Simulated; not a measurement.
The structure in question:

```
Nb N
1.0
     3.75162    0.00000    0.00000
     0.00000    9.75965    0.00000
     0.00000    0.00000    9.73736
Nb N
12 20
Direct
  0.00000 0.13311 0.94126
  0.00000 0.13311 0.55874
  0.00000 0.20665 0.25000
  0.50000 0.29335 0.75000
  0.50000 0.36689 0.05874
  0.50000 0.36689 0.44126
  0.50000 0.63311 0.94126
  0.50000 0.63311 0.55874
  0.50000 0.70665 0.25000
  0.00000 0.79335 0.75000
  0.00000 0.86689 0.05874
  0.00000 0.86689 0.44126
  0.00000 0.31381 0.43019
  0.00000 0.04670 0.12577
  0.00000 0.04670 0.37423
  0.00000 0.31381 0.06981
  0.00000 0.23293 0.75000
  0.50000 0.45330 0.87423
  0.50000 0.18619 0.56981
  0.50000 0.18619 0.93019
  0.50000 0.26707 0.25000
  0.50000 0.45330 0.62577
  0.50000 0.81381 0.43019
  0.50000 0.54670 0.12577
  0.50000 0.54670 0.37423
  0.50000 0.81381 0.06981
  0.50000 0.73293 0.75000
  0.00000 0.95330 0.87423
  0.00000 0.68619 0.56981
  0.00000 0.68619 0.93019
  0.00000 0.76707 0.25000
  0.00000 0.95330 0.62577
```

Q: Interpret the file: composition, symmetry and coordination.

A: The structure is one of Nb$_{3}$N$_{5}$. It belongs to space group Cmcm (No. 63) and has a base-centred orthorhombic lattice. With Z = 4, the cell contains 12 Nb, 20 N. Counting atoms within bonding range gives coordination numbers of Nb 6 to 7 (mean 6.7) and N 3 to 4 (mean 3.6). Some metal-metal contacts may not be counted.

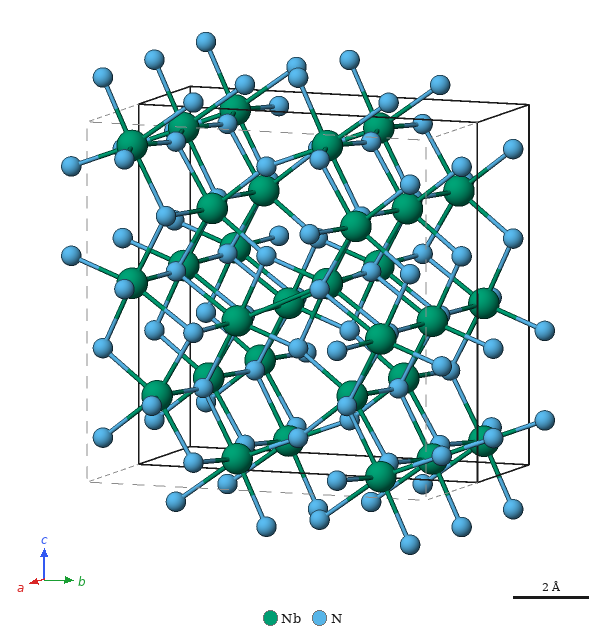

View slightly off an axis, drawn as a ball-and-stick model. Solid lines give the conventional unit cell, repeated here 2×1×1 times. Some neighbours outside the box are added. Colours: niobium teal, nitrogen blue.

The initial geometry was a structure listed in the Materials Project. It was relaxed at fixed volume with the program, DFT PBEsol, scalar-relativistic, plane waves, PAW.

At this level of theory the run's own cell isn't at rest (compressed, at 39 GPa), so its distances can differ from those at equilibrium, the more so the softer the solid.

The PBEsol fixed-volume relaxation behind this (16 atoms in its input) took 49 s (wall time) on 4 threads of AMD EPYC 9R45 (Zen 5), with a peak memory of 1.2 GiB. The command was `dft run input.yaml --threads 4 --pin off --max-ram 10240MiB --backend cpu --events-out ev --progress --plain --runs-dir out`. The host was shared with other jobs. The program was a development build.
